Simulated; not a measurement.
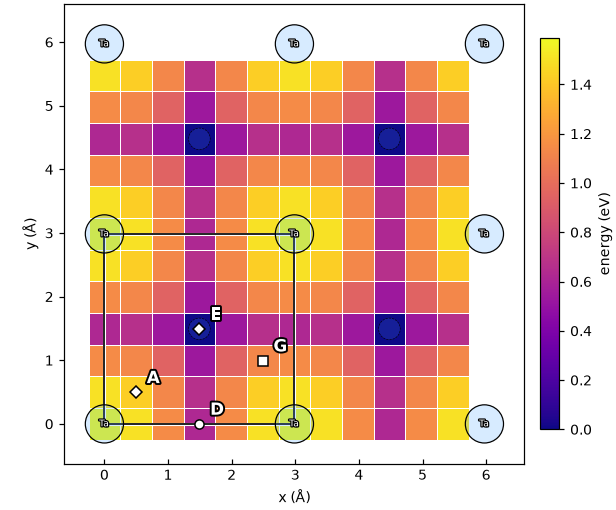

O on a Ta(100) slab cut from the Fm-3m phase, its upper half relaxed before the scan (12 atoms of substrate and one adsorbate in a 2 × 2 cell). O is moved over the surface cell; relaxed at each place: the height of the adsorbate's atoms; substrate rigid; the origin of the map has the adsorbate above Ta9. Places are given modulo a cell vector. The map is drawn in real space over the plane of the surface. The grid has 6 × 6 points; 10 points were computed and 26 follow by symmetry. Places are given in fractions of the 1 × 1 surface cell. Energies are in eV, from the lowest grid point. Level of theory: DFT PBE, scalar-relativistic, plane waves, PAW. Settings: cutoff 420 eV, k-mesh 5×5×1, gaussian smearing 0.1 eV, no spin polarisation.

Drawn: one coloured cell a grid point, labelled circles for the atoms of the top layer and small ones for the second layer, the outline of one cell of the 2 × 2 shown, lettered points.

Is E the lowest point of the computed grid?

Yes. E, at a fourfold hollow over a second-layer Ta atom, (3/6, 3/6) of the cell vectors, has the lowest energy of the grid.

What kind of point is each of D, E: minimum, saddle, maximum or slope?

D: minimum; E: minimum. (In these two coordinates alone; a stationary point may lie a little off the grid point.)

PAW datasets: the set soft_1.

Cost: a run of the calculation behind this (13 atoms in its input) took 4.9 min on 4 threads of Intel Xeon 6975P-C (Granite Rapids). Command: `dft run input.yaml --threads 4 --pin off --max-ram 12288MiB --backend cpu --events-out ev --progress --plain --runs-dir out`. The host was shared, and the program was a development build.
